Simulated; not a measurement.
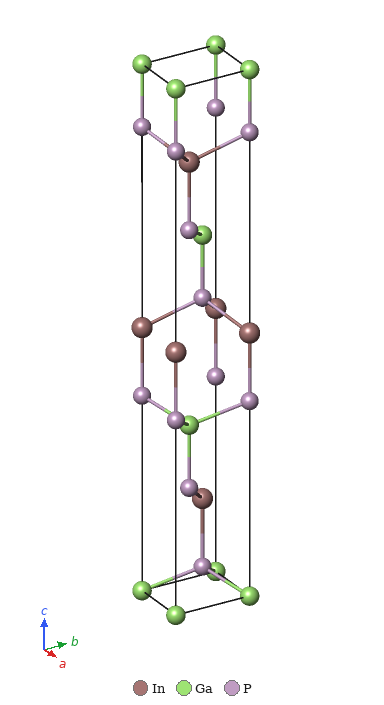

This ball-and-stick model is shown slightly off an axis. The parallelepiped is the conventional unit cell. Cell: a = 4.01 Å, b = 4.01 Å, c = 19.76 Å, α = 90.00°, β = 90.00°, γ = 120.00°.

The initial geometry was a structure listed in the Materials Project. Earlier steps of the study may have refined or changed the cell and positions. An electronic-structure calculation with the program was run on it.

Question: What is this?

Answer: The formula is InGaP₂. Its lattice is rhombohedral (trigonal R), its space group R3m (No. 160). Content of the cell: 3 In, 3 Ga, 6 P (Z = 3). Each In atom has four P in a tetrahedral arrangement at about 2.5 to 2.6 Å around it. About every Ga there are four P in a tetrahedral arrangement at about 2.4 Å. P takes two kinds of site: 3a with three In and one Ga in a distorted tetrahedral arrangement (about 2.5 Å to In, 2.4 Å to Ga); 3a with three Ga and one In in a tetrahedral arrangement (about 2.4 Å to Ga, 2.6 Å to In). The bonds build a three-dimensional framework.

Run with an electronic-structure code, DFT r2SCAN, scalar-relativistic, plane waves, PAW and these settings: a 500 eV plane-wave basis, k-points about 0.15 Å⁻¹ apart, Gaussian smearing of 0.02 eV, no spin polarisation.

Question: What is the band gap, if any?

Answer: A semiconductor at this level, with a gap of 1.08 eV, direct.

Question: How are the electrons shared out in a Bader analysis?

Answer: In +0.95 e; Ga +0.92 e; P -0.96 to -0.91 e.

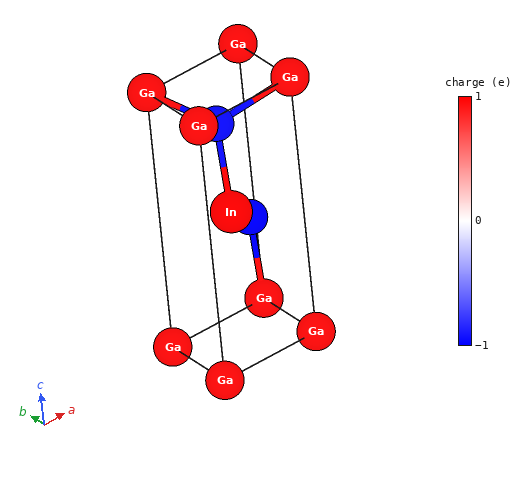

The atoms coloured by those charges. The run's cell of 4 atoms is drawn in a reduced setting, so axes and origin can differ from the first picture.

Question: Is the structure relaxed at this level of theory?

Answer: Yes. All forces vanish to within 0.01 eV/Å. The pressure is 0.0 GPa, close to zero.

Run time: a run of the r2SCAN single point behind this (4 atoms in its input) took 8.2 min of wall time on one thread of Intel Xeon Platinum 8259CL (Skylake/Cascade Lake), with a peak memory of 1.4 GiB. Command: `dft run input.yaml --threads 1 --pin off --max-ram 2560MiB --backend cpu --events-out ev --progress --plain --runs-dir out`. The host was shared, and the program was a development build.
